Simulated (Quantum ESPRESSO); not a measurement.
## Band-structure run, with input and output: SnO2 (part 2 of 2)

SnO2 (6 atoms in the cell); Kohn-Sham DFT of a periodic cell, PBEsol, GBRV 1.5 PBEsol, no spin polarisation (Quantum ESPRESSO 7.5); cutoff 925.19 eV, 6×6×8 k-mesh, fermi-dirac of 0.05 eV. The structure derives from an entry of the Crystallography Open Database.

Geometry of the input (Å; fractional positions):
```
4.7380  0.0000  0.0000
0.0000  4.7380  0.0000
0.0000  0.0000  3.1865
Sn 0.5000  0.5000  0.5000
Sn 0.0000  0.0000  0.0000
O  0.8071  0.1929  0.5000
O  0.6929  0.6929  0.0000
O  0.1929  0.8071  0.5000
O  0.3071  0.3071  0.0000
```

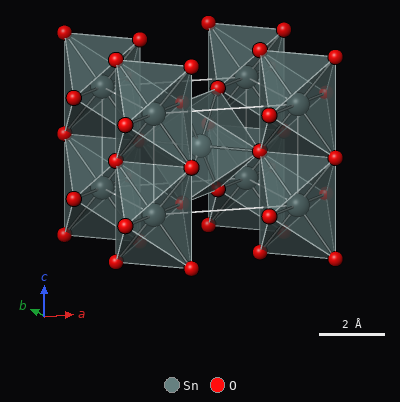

Figure 1. The input geometry (polyhedral view of the cell of the calculation, seen slightly off an axis; polyhedra are completed across the faces of the cell).

### Output, continued
```
   -11.5453 -10.8881 -10.7415 -10.7380 -10.5718 -10.5072 -10.4433 -10.3706
   -10.3537 -10.3510  -9.2809  -7.5302  -7.1706  -5.8943   1.4087   4.9222
     5.0241   5.9263   6.1254   6.5008   7.4400   7.6658   7.7526   8.4559
     8.6869   9.2180  12.0366  15.6193  16.3881  16.4787  18.9995  20.9890
    21.0430  21.4077  21.7265  21.8131

          k = 0.0000 0.1489 0.3321 (  4578 PWs)   bands (ev):

   -11.3847 -11.1157 -11.0079 -10.6365 -10.4988 -10.4980 -10.4285 -10.3924
   -10.3916 -10.3699  -9.0106  -7.1140  -6.6571  -6.0865   1.4137   4.4998
     4.6882   5.2575   6.2789   6.3714   6.4378   7.0986   7.3863   8.5563
     8.5746   8.9292  13.4291  16.1883  17.7808  17.8003  18.2376  20.5820
    21.1642  21.3539  21.7349  21.7439

          k = 0.0000 0.1489 0.4982 (  4581 PWs)   bands (ev):

   -11.3973 -11.3636 -10.9968 -10.6635 -10.4414 -10.4346 -10.4061 -10.3934
   -10.3765 -10.3716  -8.4967  -7.1699  -6.1706  -6.0810   1.5955   3.1521
     4.6339   5.2685   5.4653   5.5325   7.0209   7.2314   7.3790   8.2974
     8.4214   8.4453  14.7164  16.1870  18.1083  18.8083  19.2408  20.0383
    20.8537  21.0291  21.7863  22.2433

          k = 0.0000 0.1489-0.6643 (  4582 PWs)   bands (ev):

   -11.4610 -11.4610 -10.8064 -10.8064 -10.4506 -10.4506 -10.3879 -10.3879
   -10.3355 -10.3355  -7.7957  -7.7957  -5.9664  -5.9664   2.1529   2.1529
     4.7989   4.7989   5.3029   5.3029   7.3379   7.3379   7.8583   7.8583
     8.1901   8.1901  15.6345  15.6345  18.5460  18.5460  20.1071  20.1071
    20.6399  20.6399  22.0707  22.0707

          k = 0.0000 0.2978 0.0000 (  4552 PWs)   bands (ev):

   -11.4950 -11.1005 -10.6058 -10.5839 -10.5826 -10.5824 -10.4309 -10.3850
   -10.3387 -10.3385  -9.1059  -8.1988  -6.9812  -6.0545   1.9579   3.8309
     5.8175   5.8306   6.7627   6.8917   7.2074   7.7791   8.2128   8.2360
     8.7209   8.9850  12.5778  14.7229  16.0889  16.2574  20.2876  20.6172
    20.9052  21.5311  21.8027  22.2630

          k = 0.0000 0.2978 0.1661 (  4557 PWs)   bands (ev):

   -11.4357 -11.0675 -10.7417 -10.7391 -10.5547 -10.5138 -10.4265 -10.3846
   -10.3553 -10.3517  -8.9981  -8.0184  -6.8125  -6.0468   1.9671   3.8867
     4.9948   5.6697   6.4510   6.9456   7.3003   7.8474   7.9672   8.0573
     8.6772   8.9681  13.0436  15.0906  16.6792  16.8199  19.4099  20.3034
    21.3657  21.6095  21.7914  21.9705

          k = 0.0000 0.2978 0.3321 (  4560 PWs)   bands (ev):

   -11.3723 -11.2299 -10.9010 -10.6754 -10.4944 -10.4865 -10.4176 -10.3929
   -10.3855 -10.3731  -8.7441  -7.7070  -6.4142  -6.0136   1.9703   3.7923
     4.3281   4.5704   6.1641   6.2925   7.2671   7.6560   7.7477   8.4594
     8.4968   8.8491  14.0574  15.7569  17.9016  18.0189  18.3979  19.7533
    21.3930  21.5473  21.7534  21.8207

          k = 0.0000 0.2978 0.4982 (  4585 PWs)   bands (ev):

   -11.4842 -11.4560 -10.8004 -10.6020 -10.4514 -10.4393 -10.3979 -10.3810
   -10.3790 -10.3703  -8.3751  -7.6418  -6.0303  -5.9255   2.0145   2.9643
     4.0569   4.3364   5.4296   5.4522   7.5990   7.6718   7.8997   8.2935
     8.4741   8.6790  15.0591  16.0363  17.8133  18.0862  19.4260  19.9949
    21.1697  21.3566  21.7277  21.9107

          k = 0.0000 0.2978-0.6643 (  4600 PWs)   bands (ev):

   -11.5486 -11.5486 -10.6636 -10.6636 -10.4532 -10.4532 -10.3842 -10.3842
   -10.3270 -10.3270  -7.9365  -7.9365  -5.8681  -5.8681   2.3039   2.3039
     4.1103   4.1103   5.1748   5.1748   7.6795   7.6795   8.1659   8.1659
     8.4774   8.4774  15.7586  15.7586  17.7620  17.7620  20.2760  20.2760
    21.0949  21.0949  21.9698  21.9698

          k = 0.0000-0.4468 0.0000 (  4564 PWs)   bands (ev):

   -11.3089 -11.3089 -10.6015 -10.6015 -10.5804 -10.5804 -10.4071 -10.4071
   -10.3411 -10.3411  -8.6936  -8.6936  -6.4796  -6.4796   2.8045   2.8045
     6.2639   6.2639   6.4274   6.4274   7.4494   7.4494   8.2323   8.2323
     8.7937   8.7937  13.8014  13.8014  16.3835  16.3835  20.2888  20.2888
    21.7264  21.7264  21.9618  21.9618

          k = 0.0000-0.4468 0.1661 (  4554 PWs)   bands (ev):

   -11.2669 -11.2669 -10.7410 -10.7410 -10.5328 -10.5328 -10.4048 -10.4048
   -10.3546 -10.3546  -8.5523  -8.5523  -6.3865  -6.3865   2.8337   2.8337
     5.2403   5.2403   6.9033   6.9033   7.5318   7.5318   8.0377   8.0377
     8.7308   8.7308  14.1745  14.1745  16.9567  16.9567  19.7047  19.7047
    21.7654  21.7654  22.0470  22.0470

          k = 0.0000-0.4468 0.3321 (  4584 PWs)   bands (ev):

   -11.3221 -11.3221 -10.7756 -10.7756 -10.4886 -10.4886 -10.4035 -10.4035
   -10.3781 -10.3781  -8.2865  -8.2865  -6.1535  -6.1535   2.8139   2.8139
     4.2897   4.2897   6.1942   6.1942   7.7801   7.7801   8.1450   8.1450
     8.5931   8.5931  14.9509  14.9509  18.0870  18.0870  18.8569  18.8569
    21.7549  21.7549  21.9287  21.9288

          k = 0.0000-0.4468 0.4982 (  4578 PWs)   bands (ev):

   -11.5045 -11.5045 -10.6475 -10.6475 -10.4494 -10.4494 -10.3887 -10.3887
   -10.3711 -10.3711  -8.0809  -8.0809  -5.9176  -5.9176   2.5721   2.5721
     3.8749   3.8749   5.4159   5.4159   7.7340   7.7340   8.3233   8.3233
     8.6256   8.6256  15.6021  15.6021  17.7014  17.7014  19.7288  19.7288
    21.5762  21.5764  21.6693  21.6693

          k = 0.0000-0.4468-0.6643 (  4580 PWs)   bands (ev):

   -11.5837 -11.5837 -10.6039 -10.6039 -10.4497 -10.4497 -10.3822 -10.3822
   -10.3222 -10.3222  -8.0056  -8.0056  -5.8223  -5.8223   2.4187   2.4187
     3.7765   3.7765   5.1410   5.1410   7.6739   7.6739   8.3257   8.3257
     8.7236   8.7236  15.8555  15.8555  17.3765  17.3765  20.3802  20.3802
    21.4338  21.4338  21.5660  21.5660

          k = 0.1489 0.1489 0.0000 (  4563 PWs)   bands (ev):

   -11.5850 -11.0022 -10.6064 -10.5893 -10.5822 -10.5554 -10.4430 -10.3744
   -10.3387 -10.3311  -9.2717  -7.5977  -7.5830  -5.9017   1.6138   4.7302
     5.3133   5.6117   6.5714   7.0550   7.7105   7.7924   8.1659   8.2376
     8.6321   9.1785  11.8293  15.0530  15.9720  16.0346  19.9992  20.4089
    21.1204  21.4012  21.7794  22.1113

          k = 0.1489 0.1489 0.1661 (  4574 PWs)   bands (ev):

   -11.5150 -10.9543 -10.7430 -10.7375 -10.5710 -10.5061 -10.4376 -10.3746
   -10.3540 -10.3520  -9.1784  -7.4235  -7.3431  -5.9423   1.6046   4.4588
     5.4722   5.7610   5.9841   6.5593   7.4273   7.6331   7.9516   8.2852
     8.6677   9.1615  12.3981  15.4398  16.5358  16.6306  19.0847  20.9152
    21.0582  21.4747  21.7420  21.8664

          k = 0.1489 0.1489 0.3321 (  4576 PWs)   bands (ev):

   -11.3824 -11.0897 -11.0550 -10.6457 -10.5033 -10.4827 -10.4250 -10.3942
   -10.3888 -10.3719  -8.9166  -7.1550  -6.7829  -6.0188   1.5861   3.9637
     4.6532   5.8685   5.8821   6.0784   6.5143   7.2644   7.7158   8.5203
     8.5860   8.9345  13.6004  16.0203  17.7951  17.9464  18.2255  20.7104
    20.8034  21.4319  21.7268  21.9599

          k = 0.1489 0.1489 0.4982 (  4582 PWs)   bands (ev):

   -11.4719 -11.3102 -11.0080 -10.6148 -10.4451 -10.4371 -10.4011 -10.3914
   -10.3765 -10.3720  -8.4571  -7.2601  -6.2567  -5.9517   1.6650   3.0679
     4.2087   5.2111   5.2185   6.2246   6.4803   7.5296   7.7492   8.3954
     8.4078   8.4909  14.7413  16.0826  17.7455  19.0449  19.1918  20.2438
    20.4278  21.3709  21.8563  22.1627

          k = 0.1489 0.1489-0.6643 (  4570 PWs)   bands (ev):

   -11.5471 -11.4046 -10.9002 -10.6554 -10.4542 -10.4513 -10.3882 -10.3847
   -10.3353 -10.3298  -7.9572  -7.6765  -6.0412  -5.8598   1.8674   2.4641
     4.2232   4.8130   4.8663   6.1431   6.8006   7.9591   7.9682   8.0465
     8.1104   8.2661  15.3537  15.8498  17.6242  19.3646  19.7550  20.1972
    20.2972  21.2932  22.1933  22.2053

          k = 0.1489 0.2978 0.0000 (  4554 PWs)   bands (ev):

   -11.4883 -11.1511 -10.6028 -10.5876 -10.5815 -10.5804 -10.4267 -10.3869
   -10.3411 -10.3333  -8.9917  -8.0437  -7.1714  -6.1877   2.1762   3.9805
     5.6370   5.8862   6.7155   6.9434   7.0072   7.7716   8.1688   8.2342
     8.6450   8.9128  12.8585  14.6533  16.2647  16.3861  20.0701  20.6844
    21.0620  21.4766  21.7190  22.6286

          k = 0.1489 0.2978 0.1661 (  4555 PWs)   bands (ev):

   -11.4248 -11.1091 -10.7437 -10.7397 -10.5599 -10.5175 -10.4226 -10.3861
   -10.3559 -10.3522  -8.8766  -7.8735  -7.0064  -6.1572   2.1621   3.8336
     5.2291   5.6421   6.3152   6.8256   7.2003   7.8050   7.9011   8.1485
     8.6503   8.9639  13.2530  14.9864  16.8237  16.9305  19.3161  20.4011
    21.2134  21.5970  21.7239  22.4563

          k = 0.1489 0.2978 0.3321 (  4572 PWs)   bands (ev):

   -11.3594 -11.1955 -10.9620 -10.7100 -10.4975 -10.4782 -10.4154 -10.3942
   -10.3869 -10.3761  -8.6226  -7.6019  -6.5954  -6.0576   2.0563   3.3232
     4.5627   5.1205   5.9438   6.1890   7.0208   7.6758   8.0240   8.3526
     8.5566   8.8706  14.1053  15.5288  18.0233  18.0802  18.3443  19.9437
    21.0462  21.6187  21.7669  22.1490

          k = 0.1489 0.2978 0.4982 (  4584 PWs)   bands (ev):

   -11.5061 -11.3815 -10.8898 -10.6076 -10.4506 -10.4400 -10.3951 -10.3833
   -10.3794 -10.3719  -8.2891  -7.5655  -6.1721  -5.9034   1.8708   2.6802
     4.0984   4.8414   5.1260   5.7533   7.3233   7.8208   8.0717   8.3328
     8.5139   8.6423  14.8689  15.6858  17.6172  18.6323  19.3929  20.0629
    20.7828  21.5215  21.7974  21.9960

          k = 0.1489 0.2978-0.6643 (  4584 PWs)   bands (ev):

   -11.5836 -11.4660 -10.8166 -10.5965 -10.4563 -10.4521 -10.3854 -10.3821
   -10.3282 -10.3254  -8.0060  -7.7291  -5.9940  -5.8201   1.7983   2.3749
     4.0145   4.5442   4.8127   5.7598   7.4366   8.0116   8.1339   8.2798
     8.3153   8.5769  15.1864  15.6489  17.3469  18.6370  20.0192  20.3302
    20.7161  21.4478  21.8278  22.2347

          k = 0.1489-0.4468 0.0000 (  4564 PWs)   bands (ev):

   -11.3342 -11.3342 -10.5951 -10.5951 -10.5832 -10.5832 -10.4059 -10.4059
   -10.3383 -10.3383  -8.5568  -8.5568  -6.6522  -6.6522   3.0210   3.0210
     6.2517   6.2517   6.2846   6.2846   7.4448   7.4448   8.2016   8.2016
     8.7220   8.7220  13.8975  13.8975  16.5028  16.5028  20.2515  20.2515
    21.6359  21.6359  21.9921  21.9921

          k = 0.1489-0.4468 0.1661 (  4562 PWs)   bands (ev):

   -11.2820 -11.2820 -10.7425 -10.7425 -10.5394 -10.5394 -10.4035 -10.4035
   -10.3545 -10.3545  -8.4144  -8.4144  -6.5500  -6.5500   2.9749   2.9749
     5.3127   5.3127   6.7879   6.7879   7.3851   7.3851   8.0722   8.0722
     8.7389   8.7389  14.2161  14.2161  17.0459  17.0459  19.7253  19.7253
    21.6449  21.6449  21.8943  21.8943

          k = 0.1489-0.4468 0.3321 (  4564 PWs)   bands (ev):

   -11.2974 -11.2974 -10.8290 -10.8290 -10.4873 -10.4873 -10.4030 -10.4030
   -10.3813 -10.3813  -8.1549  -8.1549  -6.2838  -6.2838   2.6886   2.6886
     4.6505   4.6505   6.0222   6.0222   7.7742   7.7742   8.0820   8.0820
     8.6573   8.6573  14.8243  14.8243  18.1120  18.1120  18.9940  18.9940
    21.4854  21.4854  21.8316  21.8316

          k = 0.1489-0.4468 0.4982 (  4586 PWs)   bands (ev):

   -11.4719 -11.4719 -10.7188 -10.7188 -10.4470 -10.4470 -10.3878 -10.3878
   -10.3739 -10.3739  -7.9635  -7.9635  -6.0001  -6.0001   2.2140   2.2140
     4.3925   4.3925   5.3168   5.3168   7.8724   7.8724   8.2894   8.2894
     8.5615   8.5615  15.1942  15.1942  17.9854  17.9854  19.7350  19.7350
    21.2477  21.2477  21.8435  21.8435

          k = 0.1489-0.4468-0.6643 (  4576 PWs)   bands (ev):

   -11.5514 -11.5514 -10.6710 -10.6710 -10.4534 -10.4534 -10.3825 -10.3825
   -10.3249 -10.3249  -7.8955  -7.8955  -5.8808  -5.8808   2.0008   2.0008
     4.2442   4.2442   5.1509   5.1509   7.8408   7.8408   8.3836   8.3836
     8.5523   8.5523  15.2732  15.2732  17.8009  17.8009  20.3055  20.3055
    21.1319  21.1319  21.8905  21.8905

          k = 0.2978 0.2978 0.0000 (  4568 PWs)   bands (ev):

   -11.4561 -11.2662 -10.5935 -10.5906 -10.5836 -10.5803 -10.4161 -10.3930
   -10.3381 -10.3305  -8.6660  -7.6624  -7.6077  -6.5667   2.7678   4.0971
     5.3976   6.0745   6.4552   6.5654   7.1485   7.6851   8.1255   8.1912
     8.5647   8.7299  13.4777  14.4797  16.5578  16.6469  20.0043  20.5778
    21.4412  21.4851  21.6595  22.6112

          k = 0.2978 0.2978 0.1661 (  4566 PWs)   bands (ev):

   -11.3862 -11.2074 -10.7460 -10.7426 -10.5611 -10.5328 -10.4127 -10.3913
   -10.3558 -10.3524  -8.5364  -7.5613  -7.4038  -6.4900   2.6712   3.6761
     5.5520   5.5562   6.1837   6.7453   6.9311   7.5331   7.9547   8.3128
     8.5902   8.8578  13.7556  14.7301  17.0760  17.1375  19.4045  20.4766
    20.9131  21.6771  21.7363  22.0543

          k = 0.2978 0.2978 0.3321 (  4573 PWs)   bands (ev):

   -11.3128 -11.1301 -11.0606 -10.8143 -10.4935 -10.4777 -10.4092 -10.3937
   -10.3909 -10.3817  -8.2871  -7.4874  -6.8361  -6.2675   2.2682   2.8560
     4.9292   5.6779   5.7151   6.0599   6.6616   7.9735   7.9809   8.3299
     8.5722   8.8582  14.2828  15.0580  18.1122  18.1532  18.6346  20.1610
    20.4786  21.5205  21.8254  21.8771

          k = 0.2978 0.2978 0.4982 (  4573 PWs)   bands (ev):

   -11.4735 -11.3171 -10.9776 -10.7089 -10.4462 -10.4377 -10.3901 -10.3859
   -10.3813 -10.3756  -8.0349  -7.5044  -6.3024  -6.0029   1.7240   2.1393
     4.8176   4.8327   4.8462   6.5514   6.7435   8.1359   8.2193   8.3201
     8.5163   8.6413  14.6024  15.0165  17.8559  18.6990  19.4729  20.1599
    20.5159  21.2402  21.8171  22.2365

          k = 0.2978 0.2978-0.6643 (  4552 PWs)   bands (ev):

   -11.5527 -11.4118 -10.9093 -10.6704 -10.4549 -10.4524 -10.3848 -10.3816
   -10.3301 -10.3269  -7.8754  -7.5814  -6.0834  -5.8853   1.4844   1.8629
     4.4795   4.4834   4.8554   6.7595   6.8385   8.2490   8.3028   8.3647
     8.3778   8.4925  14.6842  14.9133  17.6693  18.6903  19.9160  20.3806
    20.7687  21.0545  21.8747  22.5427

          k = 0.2978-0.4468 0.0000 (  4564 PWs)   bands (ev):

   -11.3808 -11.3808 -10.5886 -10.5886 -10.5844 -10.5844 -10.4035 -10.4035
   -10.3329 -10.3329  -8.1827  -8.1827  -7.0956  -7.0956   3.5431   3.5431
     5.7973   5.7973   6.3281   6.3281   7.4447   7.4447   8.1383   8.1383
     8.5866   8.5866  14.0912  14.0912  16.7331  16.7331  20.2664  20.2664
    21.6060  21.6060  22.0533  22.0533

          k = 0.2978-0.4468 0.1661 (  4572 PWs)   bands (ev):

   -11.3112 -11.3112 -10.7457 -10.7457 -10.5507 -10.5507 -10.4009 -10.4009
   -10.3538 -10.3538  -8.0435  -8.0435  -6.9721  -6.9721   3.2737   3.2737
     5.4910   5.4910   6.5692   6.5692   7.0293   7.0293   8.2205   8.2205
     8.6697   8.6697  14.3089  14.3089  17.2105  17.2105  19.9116  19.9116
    21.3221  21.3221  21.7898  21.7898

          k = 0.2978-0.4468 0.3321 (  4568 PWs)   bands (ev):

   -11.2259 -11.2259 -10.9547 -10.9547 -10.4853 -10.4853 -10.4002 -10.4002
   -10.3875 -10.3875  -7.8295  -7.8295  -6.6106  -6.6106   2.5320   2.5320
     5.3788   5.3788   5.7818   5.7818   7.2978   7.2978   8.2965   8.2965
     8.6962   8.6962  14.6121  14.6121  18.1283  18.1283  19.3928  19.3928
    20.8739  20.8739  21.9769  21.9769

          k = 0.2978-0.4468 0.4982 (  4572 PWs)   bands (ev):

   -11.3863 -11.3863 -10.8757 -10.8757 -10.4394 -10.4394 -10.3865 -10.3865
   -10.3810 -10.3810  -7.7031  -7.7031  -6.1981  -6.1981   1.7972   1.7972
     4.7351   4.7351   5.7434   5.7434   7.6228   7.6228   8.3504   8.3504
     8.5979   8.5979  14.6122  14.6122  18.2582  18.2582  19.8471  19.8471
    20.7557  20.7557  22.1823  22.1823

          k = 0.2978-0.4468-0.6643 (  4580 PWs)   bands (ev):

   -11.4707 -11.4707 -10.8229 -10.8229 -10.4522 -10.4522 -10.3830 -10.3830
   -10.3300 -10.3300  -7.6620  -7.6620  -6.0193  -6.0193   1.5050   1.5050
     4.3894   4.3894   5.8562   5.8562   7.7631   7.7631   8.3698   8.3698
     8.5189   8.5189  14.5408  14.5408  18.1324  18.1324  20.2615  20.2615
    20.7728  20.7728  22.2691  22.2691

          k =-0.4468-0.4468 0.0000 (  4560 PWs)   bands (ev):

   -11.4025 -11.4025 -10.5912 -10.5912 -10.5799 -10.5799 -10.4022 -10.4022
   -10.3302 -10.3302  -7.6949  -7.6949  -7.6168  -7.6168   3.9052   3.9052
     5.4636   5.4636   6.3509   6.3509   7.4484   7.4484   8.1056   8.1056
     8.5219   8.5219  14.1902  14.1902  16.8387  16.8387  20.3330  20.3330
    21.7209  21.7209  22.0842  22.0842

          k =-0.4468-0.4468 0.1661 (  4564 PWs)   bands (ev):

   -11.3254 -11.3254 -10.7474 -10.7474 -10.5555 -10.5555 -10.3995 -10.3995
   -10.3534 -10.3534  -7.6068  -7.6068  -7.4343  -7.4343   3.4345   3.4345
     5.6039   5.6039   6.5058   6.5058   6.7729   6.7729   8.3914   8.3914
     8.5325   8.5325  14.3599  14.3599  17.2803  17.2803  20.1940  20.1940
    20.9709  20.9709  21.7954  21.7954

          k =-0.4468-0.4468 0.3321 (  4588 PWs)   bands (ev):

   -11.1428 -11.1428 -11.0633 -11.0633 -10.4845 -10.4845 -10.3959 -10.3959
   -10.3928 -10.3928  -7.5800  -7.5800  -6.8626  -6.8626   2.4787   2.4787
     5.5248   5.5248   6.1631   6.1631   6.7448   6.7448   8.5584   8.5584
     8.5620   8.5620  14.5241  14.5241  18.1200  18.1200  19.8669  19.8669
    20.3081  20.3081  22.0944  22.0944

          k =-0.4468-0.4468 0.4982 (  4552 PWs)   bands (ev):

   -11.3204 -11.3204 -10.9745 -10.9745 -10.4343 -10.4343 -10.3861 -10.3861
   -10.3855 -10.3855  -7.5480  -7.5480  -6.3251  -6.3251   1.6459   1.6459
     4.6720   4.6720   6.6090   6.6090   6.9070   6.9070   8.5267   8.5267
     8.5848   8.5848  14.3832  14.3832  18.3020  18.3020  20.0800  20.0800
    20.3812  20.3812  22.3677  22.3677

          k =-0.4468-0.4468-0.6643 (  4608 PWs)   bands (ev):

   -11.4153 -11.4153 -10.9124 -10.9124 -10.4499 -10.4499 -10.3833 -10.3833
   -10.3326 -10.3326  -7.5328  -7.5328  -6.1043  -6.1043   1.3205   1.3205
     4.3209   4.3209   6.8658   6.8658   6.9639   6.9639   8.4511   8.4511
     8.5958   8.5958  14.2611  14.2611  18.1726  18.1726  20.3711  20.3711
    20.5247  20.5247  22.4425  22.4425

     the Fermi energy is    10.0412 ev

!    total energy              =    -446.92496660 Ry
     estimated scf accuracy    <          2.0E-10 Ry
     smearing contrib. (-TS)   =      -0.00000001 Ry
     internal energy E=F+TS    =    -446.92496659 Ry

     The total energy is F=E-TS. E is the sum of the following terms:
     one-electron contribution =    -131.16429061 Ry
     hartree contribution      =     106.26128067 Ry
     xc contribution           =    -114.58802136 Ry
     ewald contribution        =    -307.43393528 Ry

     convergence has been achieved in  10 iterations

     Forces acting on atoms (cartesian axes, Ry/au):

     atom    1 type  1   force =     0.00000000    0.00000000   -0.00000000
     atom    2 type  1   force =     0.00000000    0.00000000    0.00000000
     atom    3 type  2   force =    -0.00587347    0.00587347    0.00000000
     atom    4 type  2   force =     0.00587347    0.00587347    0.00000000
     atom    5 type  2   force =     0.00587347   -0.00587347    0.00000000
     atom    6 type  2   force =    -0.00587347   -0.00587347    0.00000000

     Total force =     0.016613     Total SCF correction =     0.000006

     Computing stress (Cartesian axis) and pressure

          total   stress  (Ry/bohr**3)                   (kbar)     P=       50.06
   0.00029427   0.00000000   0.00000000           43.29        0.00        0.00
   0.00000000   0.00029427   0.00000000            0.00       43.29        0.00
   0.00000000   0.00000000   0.00043231            0.00        0.00       63.60

=------------------------------------------------------------------------------=
   JOB DONE.
=------------------------------------------------------------------------------=
```

### Summary

- outcome: converged
- space group (tolerance 0.01 Å): P4₂/mnm (136)
- electrons treated: 52
- free energy: −6080.7239 eV
- Fermi energy of the self-consistent step: 10.041 eV
- gap on the k-point mesh: 1.19 eV
- gap on the band path: 1.19 eV
- pressure: 5.01 GPa
- largest force (length of the vector): 0.214 eV/Å
- hardware: 2 threads of Intel Xeon @ 2.50GHz (Skylake/Cascade Lake), 192 GiB of memory available, shared host
- wall time: 3.4 min (CPU time 6.9 min)
- peak memory: 0.64 GiB

### Remarks

The cell is under a pressure of 5.0 GPa at this level, so it is not at its equilibrium volume.
